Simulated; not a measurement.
## Ti2AlN: one change and its effect

System: Ti2AlN (P6₃/mmc, 8 atoms in the cell).
Method of run A: DFT PBEsol, scalar-relativistic, plane waves, PAW, no spin polarisation.

The structure derives from a Materials Project entry. Text and figures count atoms from 1; the logs count them from 0 in places.

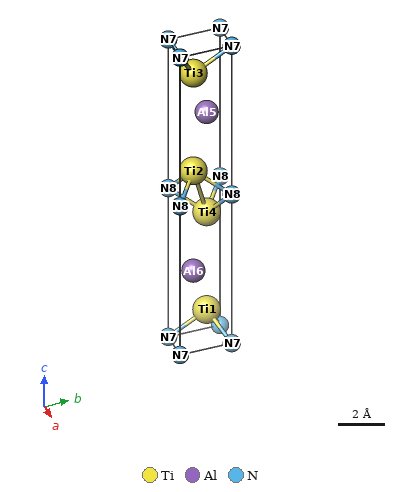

Figure 1. The starting structure (ball-and-stick view of the cell of the calculation, seen slightly off an axis; atoms are numbered from 1 in the order of the input). An atom can appear more than once, as a periodic image.

### The input, run A
```yaml
crystal:
  lattice:
    - [2.9800311064, 0.0, 0.0]
    - [-1.4900155532, 2.5807826422, 0.0]
    - [0.0, 0.0, 13.62440329]
  atoms:
    - { symbol: Ti, position: [0.3333333333, 0.6666666667, 0.08584332] }
    - { symbol: Ti, position: [0.6666666667, 0.3333333333, 0.58584332] }
    - { symbol: Ti, position: [0.6666666667, 0.3333333333, 0.91415668] }
    - { symbol: Ti, position: [0.3333333333, 0.6666666667, 0.41415668] }
    - { symbol: Al, position: [0.3333333333, 0.6666666667, 0.75] }
    - { symbol: Al, position: [0.6666666667, 0.3333333333, 0.25] }
    - { symbol: "N", position: [0.0, 0.0, 0.0] }
    - { symbol: "N", position: [0.0, 0.0, 0.5] }
basis:
  ecutwfc: 420
kpoints:
  mp_grid: { grid: [12, 12, 4] }
hamiltonian:
  xc: pbesol
scf:
  occupations: { method: gaussian, width: 0.1 }
output:
  forces: true
  stress: true
  eigenvalues: true
relax:
  adjacent_minimum: "off"
  f_tol: 0.01
  max_steps: 60
  cell: { stress_tol: 0.05 }
```

Launched with:
```bash
dft run input.yaml --threads 2 --pin off --max-ram 5120MiB --backend cpu --events-out ev --progress --plain --runs-dir out
```

Hardware: 2 threads of Intel Xeon @ 2.50GHz (Skylake/Cascade Lake), 189 GiB of memory available, shared host.

### Output, shortened to warnings, some set-up lines, iterations and results (run A)
```
Basis set: ecut = 420 eV, 1989 PW (Γ), exchange–correlation on 40×40×192 points (8 copies of the dense FFT grid, shifted against one another)
Symmetry: 24 space group operations
k-points: 57 of 576
Initial density: superposition of atomic densities (neutral atoms: chi_scale 0, normalization atom), corrected by the library's trained network
[...]
SCF iter   1: F=—  HF=-11711.961815 eV  |F-HF|=—  |Δ(HF+E_count)|=         —  Δρ=9.75e-3  dr2=1.97e-1  ethr=1.77e-3  ⟨swp⟩=5.3  Hψ=9157  notcnv=0
SCF iter   2: F=—  HF=-11711.932881 eV  |F-HF|=—  |Δ(HF+E_count)|=   2.89e-2  Δρ=3.79e-3  dr2=4.64e-2  ethr=3.08e-4  ⟨swp⟩=2.1  Hψ=3131  notcnv=0  defer=138
SCF iter   3: F=—  HF=-11711.926619 eV  |F-HF|=—  |Δ(HF+E_count)|=   6.26e-3  Δρ=8.68e-4  dr2=3.46e-3  ethr=7.24e-5  ⟨swp⟩=2.0  Hψ=2568  notcnv=0  defer=138
SCF iter   4: F=—  HF=-11711.926089 eV  |F-HF|=—  |Δ(HF+E_count)|=   5.31e-4  Δρ=3.57e-4  dr2=4.10e-4  ethr=5.41e-6  ⟨swp⟩=2.0  Hψ=2598  notcnv=0  defer=138
SCF iter   5: F=—  HF=-11711.926015 eV  |F-HF|=—  |Δ(HF+E_count)|=   7.41e-5  Δρ=1.40e-4  dr2=2.94e-5  ethr=6.41e-7  ⟨swp⟩=2.0  Hψ=2873  notcnv=0  defer=138
[... 33 lines ...]
SCF iter   6: F=-11711.958705 eV  HF=-11711.958705 eV  |F-HF|=3.64e-12  |Δ(HF+E_count)|=  3.64e-12  Δρ=2.91e-8  dr2=8.91e-13  ethr=1.00e-12  ⟨swp⟩=1.0  Hψ=2280  notcnv=0
SCF iter   7: F=-11711.958705 eV  HF=-11711.958705 eV  |F-HF|=0.00e0  |Δ(HF+E_count)|=    0.00e0  Δρ=5.30e-9  dr2=3.21e-14  ethr=1.00e-12  ⟨swp⟩=1.0  Hψ=2280  notcnv=0
SCF iter   8: F=-11711.958705 eV  HF=-11711.958705 eV  |F-HF|=1.82e-12  |Δ(HF+E_count)|=    0.00e0  Δρ=1.86e-9  dr2=4.11e-15  ethr=1.00e-12  ⟨swp⟩=2.2  Hψ=5206  notcnv=0
SCF 5 converged in 8 iterations: F = -11711.958705 eV  dr2 = 4.11e-15
relax step   5: F+E_penalty+E_count = -11711.95870547 eV  Δ(F+E_penalty+E_count) = +2.006e-3 eV  max|allowed force component| = 7.560e-4 eV/Å  Δτ_max = 0.0000 Å  P = -0.024 …
basis re-selected at this cell: Δ(F+E_penalty+E_count) = +2.006e-3 eV, ΔP = -0.031 GPa vs the last step (what re-selecting the basis moved, of the pressure what is left beyond the Pulay correction that the steps carried, after the strain that the cell walked since its last selection, with what the …
SCF converged after 8 iterations
Free energy (F): -11711.958705 eV
Harris-Foulkes:  -11711.958705 eV  (|F-HF|=1.82e-12)
Internal energy: -11711.943270 eV  (E = F + TS)
E sigma→0 (E₀):  -11711.950988 eV
Entropy (-TS):   -0.015435 eV (-1.929 meV/atom)
Fermi energy:    12.986059 eV
--- Per-component energies (eV) ---
  E_band       = -579.385864
  E_kinetic    = 1407.763593
  E_local      = -5851.546887  (includes V_loc(G=0)·N_el)
  E_nonlocal   = 144.928862
  E_hartree    = 2575.656053
  E_xc         = -591.497692
  E_vxc        = -705.585274  (∫ρ·V_xc dr)
  E_paw        = -5243.798077  (= ΣΔE_a)
  E_vpaw       = -726.258878  (= ΣTr[D̂ρ^β])
  E_aug_tail   = 0.000610  (compensation charges beyond the density's cutoff)
  E_ewald      = -4154.101746
  E_core_change = 0.652013  (= ΣΔE_core)
  E_smearing   = -0.015435  (= −TS)
  E_closure    = 0.000000  (closes the sum)
  Σ components = -11711.958705   (vs F -11711.958705, Δ=0.00e0)
--- Forces (eV/Å), atoms counted from 1 ---
  atom   1  Ti     0.00000000     0.00000000    -0.00075604
  atom   2  Ti    -0.00000000    -0.00000000    -0.00075604
  atom   3  Ti     0.00000000    -0.00000000     0.00075604
  atom   4  Ti     0.00000000     0.00000000     0.00075604
  atom   5  Al     0.00000000     0.00000000     0.00000000
  atom   6  Al    -0.00000000    -0.00000000    -0.00000000
  atom   7  N      0.00000000     0.00000000    -0.00000000
  atom   8  N      0.00000000     0.00000000     0.00000000
  max |Σ_I F_I| component: 2.31e-17 eV/Å
--- Stress (GPa, compression-positive) ---
       -0.017267       0.000000       0.000000
        0.000000      -0.017267       0.000000
        0.000000       0.000000      -0.037834
  P = ⅓ Tr σ = -0.0241 GPa (-0.241 kbar)
--- Relaxed structure (4 steps of the walk, 4 accepted, 1 SCFs on fresh bases) ---
  F+E_penalty+E_count = -11711.95870547 eV   max|allowed force component| = 7.560e-4 eV/Å   (the final SCF, on the basis selected at the relaxed cell)
  cell:  # Å, volume = 103.0041 Å³
[...]
```

Run B used a changed input.

### The two runs side by side

```csv
quantity,run A,run B
outcome,converged,converged
free energy per atom (eV),−1463.9948,−1448.1766
"energy per atom, smearing taken to zero (eV)",−1463.9939,−1448.1756
gap on the mesh (eV),0.00,0.00
pressure (GPa),−0.02,0.00
volume per atom (Å³),12.88,12.56
largest force (eV/Å),0.001,0.000
SCF iterations,33,44
irreducible k-points,57,57
wall time (shared host),79 s,1.8 min
```

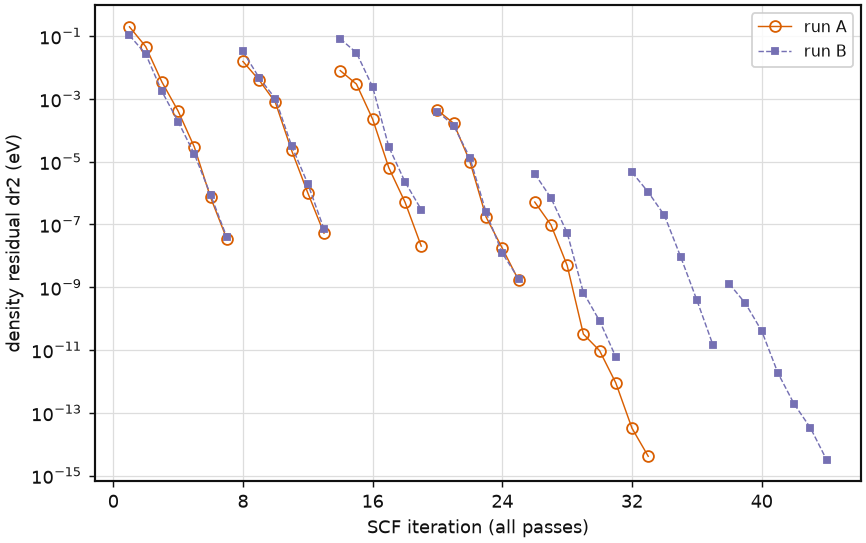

Figure 2. Convergence of the two runs: density residual dr2 against the SCF iteration. A break in a curve parts two SCF passes. Run A takes 33 iterations in all, and run B takes 44.

What was changed in the input?

The change (lines with − go, lines with + come):
```diff
-  xc: pbesol
+  xc: lda
```

The total energies belong to different methods, so their difference says nothing on which is more stable or more accurate. The volume per atom goes from 12.88 to 12.56 Å³. The functional changes from PBEsol to LDA. The SCF takes 44 iterations over all geometry steps against 33.

### Output, shortened to warnings, some set-up lines, iterations and results (run B)
```
Basis set: ecut = 420 eV, 1989 PW (Γ)
Symmetry: 24 space group operations
k-points: 57 of 576
Initial density: superposition of atomic densities (neutral atoms: chi_scale 0, normalization atom), corrected by the library's trained network
[...]
SCF iter   1: F=—  HF=-11585.300799 eV  |F-HF|=—  |Δ(HF+E_count)|=         —  Δρ=8.18e-3  dr2=1.05e-1  ethr=1.77e-3  ⟨swp⟩=5.3  Hψ=9133  notcnv=0
SCF iter   2: F=—  HF=-11585.286075 eV  |F-HF|=—  |Δ(HF+E_count)|=   1.47e-2  Δρ=3.76e-3  dr2=2.69e-2  ethr=1.65e-4  ⟨swp⟩=2.0  Hψ=3108  notcnv=0  defer=135
SCF iter   3: F=—  HF=-11585.282212 eV  |F-HF|=—  |Δ(HF+E_count)|=   3.86e-3  Δρ=8.75e-4  dr2=1.73e-3  ethr=4.20e-5  ⟨swp⟩=2.1  Hψ=2595  notcnv=0  defer=135
SCF iter   4: F=—  HF=-11585.281829 eV  |F-HF|=—  |Δ(HF+E_count)|=   3.83e-4  Δρ=3.20e-4  dr2=1.89e-4  ethr=2.70e-6  ⟨swp⟩=2.0  Hψ=2866  notcnv=0  defer=135
SCF iter   5: F=—  HF=-11585.281782 eV  |F-HF|=—  |Δ(HF+E_count)|=   4.69e-5  Δρ=1.21e-4  dr2=1.75e-5  ethr=2.95e-7  ⟨swp⟩=2.0  Hψ=3018  notcnv=0  defer=135
[... 48 lines ...]
SCF iter   5: F=-11585.412681 eV  HF=-11585.412681 eV  |F-HF|=3.64e-12  |Δ(HF+E_count)|=  3.64e-12  Δρ=1.48e-8  dr2=1.90e-13  ethr=1.00e-12  ⟨swp⟩=1.0  Hψ=2280  notcnv=0
SCF iter   6: F=-11585.412681 eV  HF=-11585.412681 eV  |F-HF|=3.64e-12  |Δ(HF+E_count)|=  5.46e-12  Δρ=5.54e-9  dr2=3.34e-14  ethr=1.00e-12  ⟨swp⟩=1.0  Hψ=2280  notcnv=0
SCF iter   7: F=-11585.412681 eV  HF=-11585.412681 eV  |F-HF|=3.64e-12  |Δ(HF+E_count)|=  3.64e-12  Δρ=1.17e-9  dr2=3.20e-15  ethr=1.00e-12  ⟨swp⟩=1.6  Hψ=5117  notcnv=0
SCF 7 converged in 7 iterations: F = -11585.412681 eV  dr2 = 3.20e-15
relax step   7: F+E_penalty+E_count = -11585.41268075 eV  Δ(F+E_penalty+E_count) = +1.040e-4 eV  max|allowed force component| = 3.630e-4 eV/Å  Δτ_max = 0.0000 Å  P = +0.002 …
basis re-selected at this cell: Δ(F+E_penalty+E_count) = +1.040e-4 eV, ΔP = -0.001 GPa vs the last step (what re-selecting the basis moved, of the pressure what is left beyond the Pulay correction that the steps carried, after the strain that the cell walked since its last selection, with what the …
SCF converged after 7 iterations
Free energy (F): -11585.412681 eV
Harris-Foulkes:  -11585.412681 eV  (|F-HF|=3.64e-12)
Internal energy: -11585.397253 eV  (E = F + TS)
E sigma→0 (E₀):  -11585.404967 eV
Entropy (-TS):   -0.015428 eV (-1.928 meV/atom)
Fermi energy:    13.157363 eV
--- Per-component energies (eV) ---
  E_band       = -560.560451
  E_kinetic    = 1413.046785
  E_local      = -5817.857307  (includes V_loc(G=0)·N_el)
  E_nonlocal   = 159.740870
  E_hartree    = 2563.574166
  E_xc         = -592.548885
  E_vxc        = -708.019688  (∫ρ·V_xc dr)
  E_paw        = -5118.960880  (= ΣΔE_a)
  E_vpaw       = -734.620027  (= ΣTr[D̂ρ^β])
  E_aug_tail   = 0.000579  (compensation charges beyond the density's cutoff)
  E_ewald      = -4193.967904
  E_core_change = 1.575322  (= ΣΔE_core)
  E_smearing   = -0.015428  (= −TS)
  E_closure    = 0.000000  (closes the sum)
  Σ components = -11585.412681   (vs F -11585.412681, Δ=0.00e0)
--- Forces (eV/Å), atoms counted from 1 ---
  atom   1  Ti    -0.00000000     0.00000000     0.00036303
  atom   2  Ti     0.00000000    -0.00000000     0.00036303
  atom   3  Ti     0.00000000    -0.00000000    -0.00036303
  atom   4  Ti    -0.00000000     0.00000000    -0.00036303
  atom   5  Al    -0.00000000     0.00000000    -0.00000000
  atom   6  Al     0.00000000    -0.00000000     0.00000000
  atom   7  N      0.00000000     0.00000000     0.00000000
  atom   8  N     -0.00000000    -0.00000000    -0.00000000
  max |Σ_I F_I| component: 6.94e-18 eV/Å
--- Stress (GPa, compression-positive) ---
        0.002297      -0.000000       0.000000
       -0.000000       0.002297      -0.000000
        0.000000      -0.000000       0.000448
  P = ⅓ Tr σ = 0.0017 GPa (0.017 kbar)
--- Relaxed structure (5 steps of the walk, 5 accepted, 2 SCFs on fresh bases) ---
  F+E_penalty+E_count = -11585.41268075 eV   max|allowed force component| = 3.630e-4 eV/Å   (the final SCF, on the basis selected at the relaxed cell)
  cell:  # Å, volume = 100.4901 Å³
[...]
```
